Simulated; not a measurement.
System: SiNi₃, space group Pm-3m (No. 221).

Starting cell:
```yaml
crystal:
  lattice:
    - [3.46125, 0.00000, 0.00000]
    - [0.00000, 3.46125, 0.00000]
    - [0.00000, 0.00000, 6.92249]
  atoms:
    - { symbol: Si, position: [0.00000, 0.00000, 0.50000] }
    - { symbol: Si, position: [0.00000, 0.00000, 0.00000] }
    - { symbol: Ni, position: [0.00000, 0.50000, 0.25000] }
    - { symbol: Ni, position: [0.00000, 0.50000, 0.75000] }
    - { symbol: Ni, position: [0.50000, 0.00000, 0.25000] }
    - { symbol: Ni, position: [0.50000, 0.00000, 0.75000] }
    - { symbol: Ni, position: [0.50000, 0.50000, 0.00000] }
    - { symbol: Ni, position: [0.50000, 0.50000, 0.50000] }
```

Displacement pattern for amplitude 1 (x, y, z for each atom, in the order of the cell):
```csv
atom,x,y,z
Si1,0.00,0.00,0.00
Si2,0.00,0.00,0.00
Ni3,0.00,0.00,1.00
Ni4,0.00,0.00,1.00
Ni5,0.00,0.00,-1.00
Ni6,0.00,0.00,-1.00
Ni7,0.00,0.00,0.00
Ni8,0.00,0.00,0.00
```

Method: a normal mode of the cell frozen into a crystal at growing amplitude, by plane-wave density functional theory with PAW datasets, free energies less that of the undisturbed cell, pressure positive in compression; scalar-relativistic. Level: PBEsol, no spin polarisation.

wave cutoff 420 eV; k mesh 14×14×8; occupations Gaussian; smearing width 0.15 eV; k shift (0, 0, 0) (mesh steps); start relaxed.

The points at mode amplitude −0.09, −0.03, 0.06 and 0.12 follow from computed ones by symmetry.

What does the calculation give for the energy change, force along the mode and pressure against mode amplitude? The mode amplitude takes the values −0.120, −0.090, −0.060, −0.030, 0.000, 0.015, 0.030, 0.045, 0.060, 0.075, 0.090, 0.105, 0.120 Å.

The energy rises on both sides of the starting structure, which is therefore the lowest of these points. The energy change is 269.4 meV/cell at mode amplitude −0.120 Å and 269.4 meV/cell at 0.120 Å; the lowest computed point is at mode amplitude 0.000 Å (0.0 meV/cell), and no other minimum shows. The force along the mode falls from 4.48 eV/Å at mode amplitude −0.120 Å to −4.48 eV/Å at 0.120 Å, and changes sign near 0.000 Å. The pressure goes from 1.957 GPa at mode amplitude −0.120 Å to 1.957 GPa at 0.120 Å, not monotonically, with a low of −0.025 GPa at 0.000 Å.

```tsv
mode amplitude, largest move (Å)	energy change (meV/cell)	force along the mode (eV/Å)	pressure (GPa)
-0.120	269.4	4.48	1.957
-0.090	151.6	3.37	1.091
-0.060	67.3	2.25	0.471
-0.030	16.8	1.12	0.099
0.000	0.0	0.00	-0.025
0.015	4.2	-0.56	0.006
0.030	16.8	-1.12	0.099
0.045	37.9	-1.68	0.254
0.060	67.3	-2.25	0.471
0.075	105.3	-2.81	0.750
0.090	151.6	-3.37	1.091
0.105	206.3	-3.93	1.493
0.120	269.4	-4.48	1.957
```

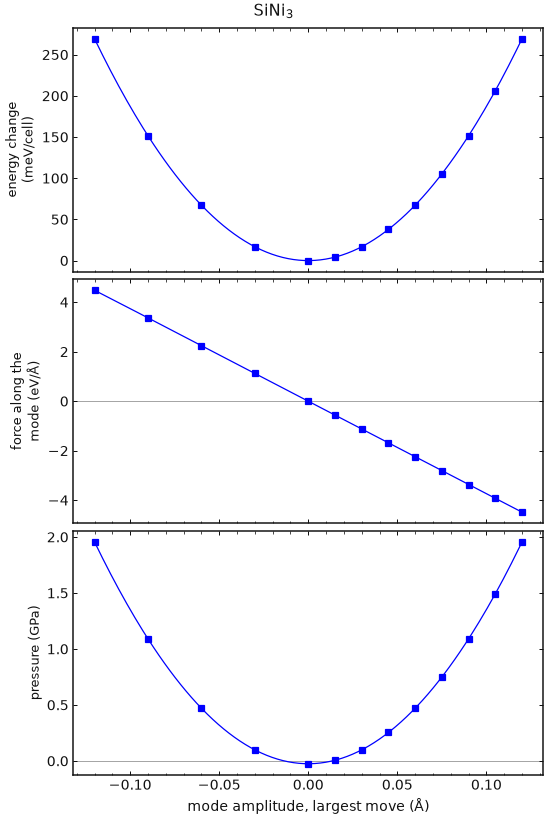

Note: no spin polarisation, a magnetic state may lie lower.

Time and hardware: 9 of the runs behind this (PBEsol single point; inputs of 8 atoms) took 22 to 38 s of wall time each (median 27 s), on 2 threads of Intel Xeon Platinum 8488C (Sapphire Rapids). Launch command: `dft run input.yaml --threads 2 --pin off --max-ram 5120MiB --backend cpu --events-out ev --progress --plain --runs-dir out`. The hosts were shared, so the times are rough. The program was a development build.
